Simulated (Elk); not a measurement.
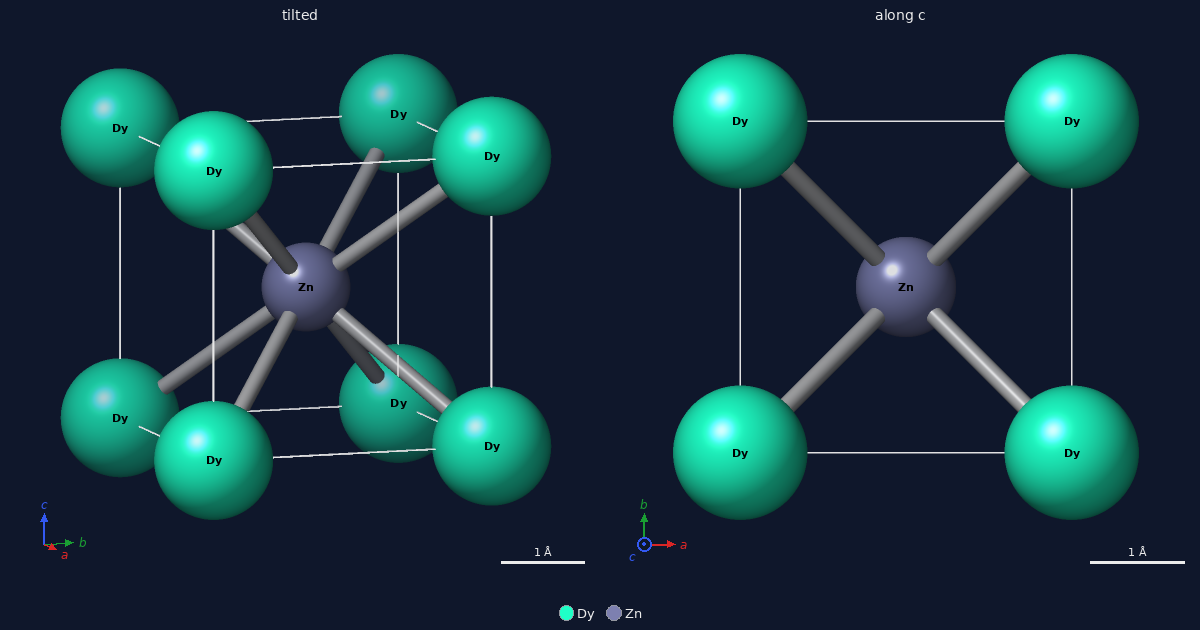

The image is a ball-and-stick drawing of a crystal, viewed slightly off an axis and along the c axis. The edges of the conventional unit cell are marked.

Lattice: a = 3.55 Å, b = 3.55 Å, c = 3.55 Å, α = 90.00°, β = 90.00°, γ = 90.00°.

Connected in the drawing: Dy–Zn up to 3.44 Å (cut-off distances).

> Work out the formula from the picture.

DyZn. The cell holds 1 Dy, 1 Zn, counting shared atoms by their share.

> To which structure type does it belong?

Caesium chloride (CsCl, B2) type.

> Give the coordination environment of Zn.

Each Zn has eight Dy in a cubic arrangement at about 3.1 Å.

Starting structure: a structure listed in the Materials Project. Earlier steps of the study may have refined or changed the cell and positions. Elk was used for an electronic-structure calculation on it.

Timing: the Elk run behind this (2 atoms in its input) needed 2.7 min of wall time on one thread (processor not recorded).
